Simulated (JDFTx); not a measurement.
## Energy of Os along an even scaling of the cell

System: Os (2 atoms in the cell).
Method: Kohn-Sham DFT of a periodic cell, r2SCAN, SG15-PBE-1.2, no spin polarisation (JDFTx 1.7.0 (patched build)).

The 7 runs differ only in the geometry, by an even scaling of the cell at fixed fractional positions. The structure derives from an entry of the Crystallography Open Database.

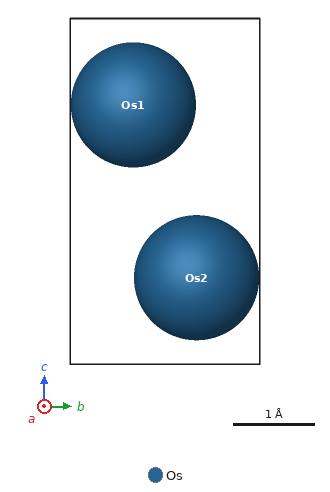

Figure 1. The structure of run 4 (spheres-only view of the cell of the calculation, along the a axis; atoms are numbered from 1 in the order of the input).

**Input of run 4**
```
lattice \
    2.7341000000    -1.3670500000     0.0000000000 \
    0.0000000000     2.3678000565     0.0000000000 \
    0.0000000000     0.0000000000     4.3197000000
latt-scale 1.889726124626 1.889726124626 1.889726124626
coords-type Lattice
ion Os     0.6666666667     0.3333333333     0.7500000000 1
ion Os     0.3333333333     0.6666666667     0.2500000000 1

ion-species pseudo/Os.upf
elec-cutoff 40 320
elec-ex-corr mgga-x-r2scan mgga-c-r2scan
kpoint-folding 6 6 3
elec-smearing Fermi 0.0018374661
elec-n-bands 23
electronic-SCF nIterations 100 energyDiffThreshold 1e-09
electronic-minimize nIterations 30 energyDiffThreshold 1e-7
forces-output-coords Cartesian

dump-name run.$VAR
dump End Ecomponents EigStats BandEigs Kpoints Forces Stress ElecDensity KEdensity
```

Command:
```bash
jdftx -c 1 -i Os.in -o Os.out
```

Lattice vectors (Å) and fractional positions of run 4:
```
   2.734100    0.000000    0.000000
  -1.367050    2.367800    0.000000
   0.000000    0.000000    4.319700
Os  0.666667  0.333333  0.750000
Os  0.333333  0.666667  0.250000
```

Run 6 differs from it as follows:
```diff
-    2.7341000000    -1.3670500000     0.0000000000 \
-    0.0000000000     2.3678000565     0.0000000000 \
-    0.0000000000     0.0000000000     4.3197000000
+    2.7700791260    -1.3850395630     0.0000000000 \
+    0.0000000000     2.3989588936     0.0000000000 \
+    0.0000000000     0.0000000000     4.3765446767
```

**Results, with one run withheld**

| run | volume per atom (Å³) | free energy per atom, from the lowest run given (meV) | pressure (GPa) |
| --- | --- | --- | --- |
| 1 | 13.143 | 89.69 | 33.35 |
| 2 | 13.423 | 41.32 | 21.76 |
| 3 | 13.703 | 12.13 | 11.41 |
| 4 | 13.982 | 0.00 | 2.17 |
| 5 | 14.262 | 3.09 | −6.07 |
| 6 | 14.542 | ? | ? |
| 7 | 14.821 | 48.64 | −19.97 |

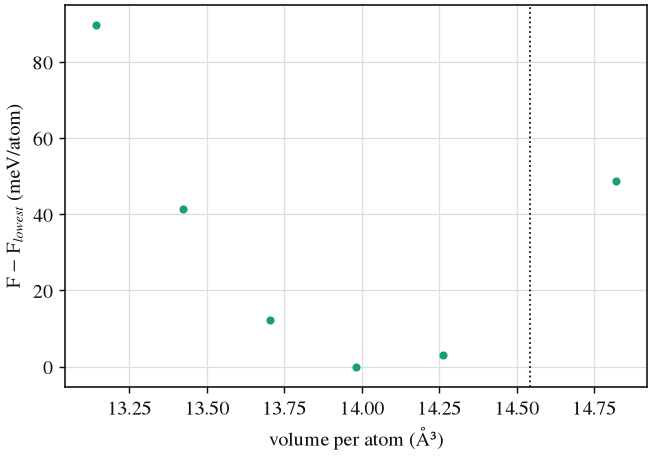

Figure 2. Free energy per atom of the runs given; the dotted line marks run 6.

What should run 6 give?

A cubic polynomial in V^(−2/3) (the Birch–Murnaghan form), fitted to the 6 runs given, misses them by at most 0.01 meV per atom. With x = V^(−2/3) − 0.17322 Å⁻², it reads F = 2.9161 + 4485.3 x + 1.4356e+06 x² + 2.6918e+06 x³ (meV per atom). At run 6 it gives 19.83 meV per atom, and the run itself gives 19.80. The slope of the fit gives a pressure −dF/dV of −13.20 GPa there, and the run prints −13.42 GPa. The two needn't agree exactly: the fit is approximate, and the printed stress carries an error of its own. The fit has its minimum at 14.061 Å³ per atom, where V d²F/dV² gives 425 GPa. Cell shape and fractional positions are held, so this is the stiffness under even scaling; the relaxed bulk modulus wasn't computed.

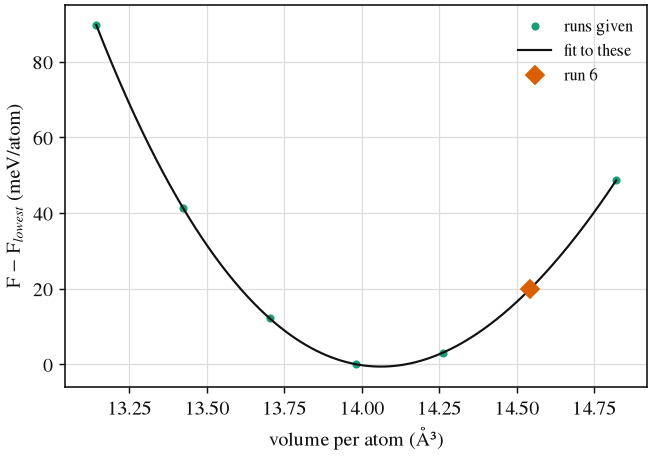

Figure 3. The fit and the withheld run.

**Some lines of the output (run 6)**
```
[...]
elec-smearing Fermi 0.00183747
unit cell volume = 196.265
     Etot =     -184.0685033606169441
        F =     -184.0689310100752323
	HOMO-LUMO gap: +0.004378
	Optical gap  : +0.012809 at state 3 ( [ +0.000000 +0.166667 +0.333333 ] spin 0 )
```

Notes: Points of doubt noted for this run: coarse mesh; metagga forces on grid. Spin–orbit coupling is left out, which matters for Os. The k-point mesh may be coarse for a cell of this size, so the results may not be converged.

Run times: 7 timed runs behind this (r2SCAN equation of state; inputs of 2 atoms) took 1.7 to 3.1 min of wall time each (median 1.8 min), on one thread of Arm Neoverse V1. The hosts were shared with other jobs.
